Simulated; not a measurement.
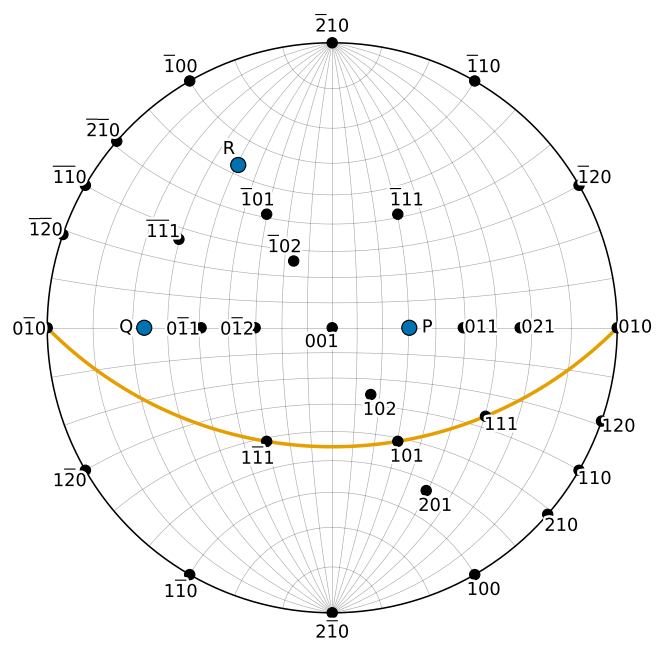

Crystal: K2PtC2, the input geometry of an electronic-structure calculation (not necessarily at equilibrium). Stereographic projection of plane normals (upper hemisphere) centred on (0 0 1). All values are computed from the atomic coordinates in the standard setting (tolerance 0.002 Å).

a = 5.138 Å, b = 5.138 Å, c = 5.195 Å, α = 90.00°, β = 90.00°, γ = 120.00°.

**Index the poles marked P, Q, R.**

P is (0 1 2), in four indices (0 1 −1 2), 30.3° from the centre; Q is (0 −2 1), in four indices (0 −2 2 1), 66.8° from the centre; R is (−2 0 1), in four indices (−2 0 2 1), 66.8° from the centre.

**Which zone does the coloured great circle trace?**

The zone [1 0 −1]: its poles satisfy h − l = 0.

**What is the angle between the normals of (2 1 0) and (−1 2 0), and what are their d_hkl = 1/|g|?**

70.9°; d = 1.682 Å and 2.569 Å.

Run time: the PBE single point behind this (5 atoms in its input) needed 8.7 s (wall time) on one thread (processor not recorded). The program was a development build.
